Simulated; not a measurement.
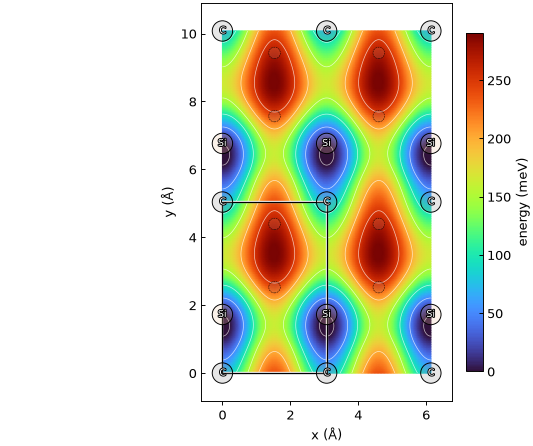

Energy landscape of Cu on a SiC(100) slab cut from the P6_3mc phase, its upper half relaxed before the scan (16 atoms of substrate and one adsorbate in a 2 × 1 cell). Cu is moved over the surface cell at a fixed height above a rigid substrate; the origin of the map has the adsorbate above C15; the height is held at 2.80 Å. Places are given modulo a cell vector. The map is drawn in real space over the plane of the surface. The scan uses a 6 × 6 grid; 24 points were computed and 12 follow by symmetry. Places are given in fractions of the 1 × 1 surface cell. Energies are in meV, from the lowest grid point. At a fixed height the lowest place need not be the adsorption site. Level of theory: DFT PBE+D3(BJ), scalar-relativistic, plane waves, PAW. Settings: cutoff 420 eV, k-mesh 5×5×1, gaussian smearing 0.05 eV, spin-polarised.

In the figure: a smooth colour map with a few white contour lines, labelled circles for the atoms of the top layer and small ones for the second layer, the outline of one cell of the 2 × 2 shown. Between grid points the surface is interpolated. 

Question: Describe this landscape.

Answer: The lowest grid point is at the top site over a surface Si atom, (0/6, 2/6) of the cell vectors. The bottom of the well lies between grid points, at about (0.00, 0.28) of the cell vectors, about 7.6 meV lower on the interpolated surface. It is the only kind of minimum in the scanned range. The highest grid point, a fourfold hollow (C–C–Si–Si), (3/6, 4/6) of the cell vectors, lies 291 meV above the lowest. On the interpolated surface the easiest way out of the lowest well to its copy in the next cell or period passes a barrier of about 170 meV, counted from the interpolated bottom of the well. At the lowest point the adsorbate has 1 Si at 2.97 Å as nearest neighbours, at the highest 1 Si at 3.67 Å and 3 C at 3.61 Å.

The input of one point:

```yaml
crystal:
  lattice:
    - [6.1399130002, 0.0, 0.0]
    - [0.0, 5.038179463, 0.0]
    - [0.0, 0.0, 20.5689664841]
  atoms:
    - { symbol: Si, position: [0.0, 0.99540062, 0.1944677193] }
    - { symbol: Si, position: [0.5, 0.99540062, 0.1944677193] }
    - { symbol: C, position: [0.0, 0.61959938, 0.1944677193] }
    - { symbol: C, position: [0.5, 0.61959938, 0.1944677193] }
    - { symbol: Si, position: [0.25, 0.49540062, 0.2375530199] }
    - { symbol: Si, position: [0.75, 0.49540062, 0.2375530199] }
    - { symbol: C, position: [0.25, 0.11959938, 0.2375530199] }
    - { symbol: C, position: [0.75, 0.11959938, 0.2375530199] }
    - { symbol: Si, position: [0.25, 0.993864122, 0.3280224332] }
    - { symbol: Si, position: [0.75, 0.993864122, 0.3280224332] }
    - { symbol: C, position: [0.25, 0.6246697045, 0.3281616961] }
    - { symbol: C, position: [0.75, 0.6246697045, 0.3281616961] }
    - { symbol: Si, position: [0.0, 0.4648708404, 0.3547612937] }
    - { symbol: Si, position: [0.5, 0.4648708404, 0.3547612937] }
    - { symbol: C, position: [0.0, 0.1223800478, 0.3631182194] }
    - { symbol: C, position: [0.5, 0.1223800478, 0.3631182194] }
    - { symbol: Cu, position: [0.0, 0.4557133811, 0.4992456229], spin: 1.0 }
basis:
  ecutwfc: 420
kpoints:
  mp_grid: { grid: [5, 5, 1] }
hamiltonian:
  xc: pbe
  pseudopotentials: { kind: paw, paw: { folder: soft_1 } }
  dispersion: d3bj
scf:
  occupations: { method: gaussian, width: 0.05 }
output:
  forces: true
  eigenvalues: true
  populations: true
magnetization:
  spin_polarized: true
efield:
  axis: 3
  dipole_correction: true
  ramp_width: 0.04
```

Each point was launched as `dft run input.yaml --threads 4 --pin off --max-ram 12288MiB --backend cpu --events-out ev --progress --plain --runs-dir out`. Time for the 24 points that were run: 30 min on 4 threads of Arm Neoverse V1, with other jobs on the host.
